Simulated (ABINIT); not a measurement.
System: zincblende GaP, space group F-43m, 2 atoms in the primitive cell.

```xyz
2
Lattice="0.0000 2.7252 2.7252 2.7252 0.0000 2.7252 2.7252 2.7252 0.0000" Properties=species:S:1:pos:R:3 pbc="T T T"
Ga    0.0000    0.0000    0.0000
P     4.0879    4.0879    4.0879
```

ABINIT 10.8.3 (patched build); PW91, JTH PAW PBE v2.0, no spin polarisation, no spin-orbit coupling, 8×8×8 k mesh, 544 eV cutoff.

What does the calculation give for the electronic structure? The path is Γ–X–W–K–Γ–L–U–W–L–K.

The bands leave a gap. The gap along this path is 1.60 eV and indirect, from the valence-band top at Γ to the conduction-band bottom between Γ and X; the smallest direct gap is 1.78 eV, at Γ. At L the lowest conduction band lies only 0.06 eV higher. Three bands meet at the valence-band top at Γ: it is triply degenerate (spin aside). The top valence band spans 3.4 eV and the lowest conduction band 3.1 eV. The direct gaps are 8.12 eV at W, 4.44 eV at U and 1.78 eV at Γ.

The PAW data sets were made with another functional. Measured GaP has its conduction bottom near X; the order of its valleys hangs on the functional and the volume. LDA, GGA and most meta-GGA functionals understate gaps.

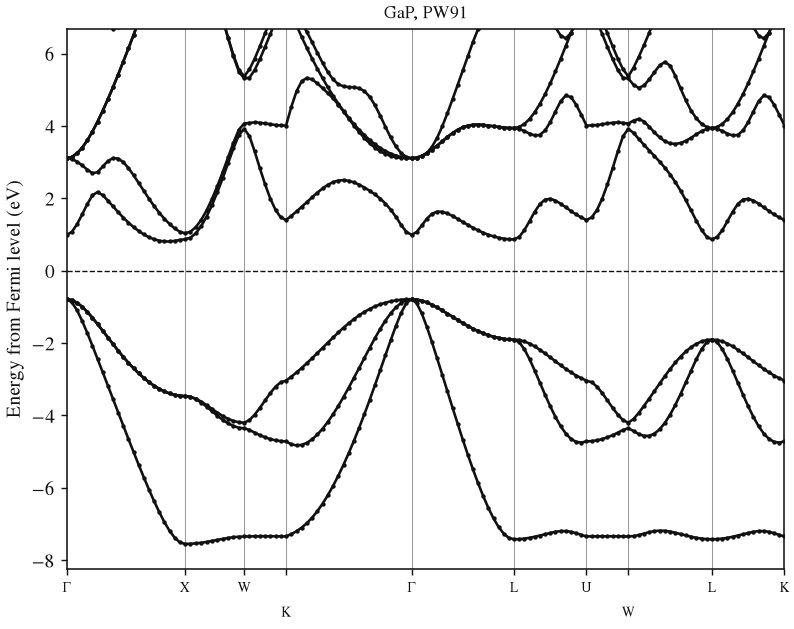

Band structure. Energies are counted from the Fermi level. The path runs straight from each named point to the next.

Cost: the PW91 band structure behind this (2 atoms in its input) took 47 s on one thread of Arm Neoverse V2. Command: `abinit run.abi > log 2>&1`. The host was shared with other jobs.
